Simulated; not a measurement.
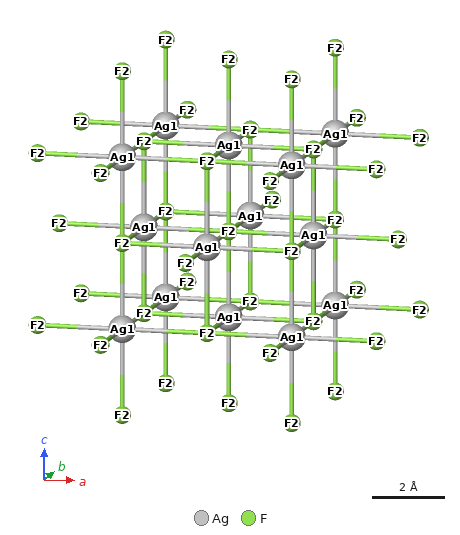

Reference structure: a symmetric starting cell of AgF. The picture is a ball-and-stick view of the conventional cell (4 times the calculation's cell), seen slightly off an axis. Lengths and directions refer to the drawn axes.

The calculation used DFT PBEsol, scalar-relativistic, plane waves, PAW. Settings: plane-wave cutoff 420 eV; k-point mesh 14 × 14 × 14; occupations gaussian; smearing width 0.1 eV; no spin polarisation.

The variant: All lengths are scaled by +1.2 % (volume +3.6 %), the atoms keeping their fractional coordinates. No relaxation follows. The starting cell wasn't computed here and needn't be at equilibrium, so pressure and forces aren't due to the change alone.

What does the calculation give for the changed structure?

The pressure is −3.6 GPa (not all of it need come from the change, since the unchanged cell can be under pressure at this level too). All forces vanish by symmetry. Near-neighbour distances before and after: Ag–F 2.460 → 2.489 Å. The space group stays Fm-3m (No. 225).

Cost: the PBEsol single point behind this (2 atoms in its input) took 2 s on one thread (processor not recorded). Launch command: `dft run input.yaml --threads 1 --pin off --max-ram 1331MiB --backend cpu --events-out ev --progress --plain --runs-dir out`. The program was a development build.
